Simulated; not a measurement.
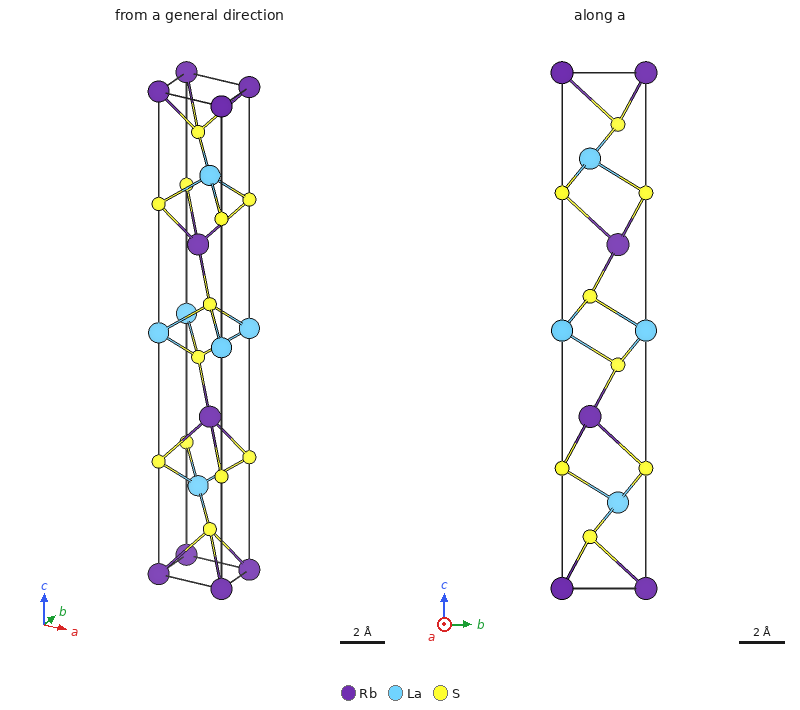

This ball-and-stick model is shown from a general direction and along the a axis. The parallelepiped is the conventional unit cell.

Question: Read off the composition.

Answer: RbLaS2. The cell holds 3 Rb, 3 La, 6 S, counting shared atoms by their share.

Question: Give the crystal system and centring.

Answer: Rhombohedral (trigonal R) lattice; the crystal system is trigonal.

Question: Give the space group.

Answer: R-3m (No. 166), with Rb on 3a, La on 3b and S on 6c.

Question: Identify the structure type.

Answer: Α-NaFeO₂ type.

It goes back to a measured structure from the Crystallography Open Database. Earlier steps of the study may have refined or changed the cell and positions. It was run through an electronic-structure code as a DFT input.

The LDA single point behind this (4 atoms in its input) took 6.5 s on 2 threads of Arm Neoverse V1, with a peak memory of 0.45 GiB. The host was shared, and the program was a development build.
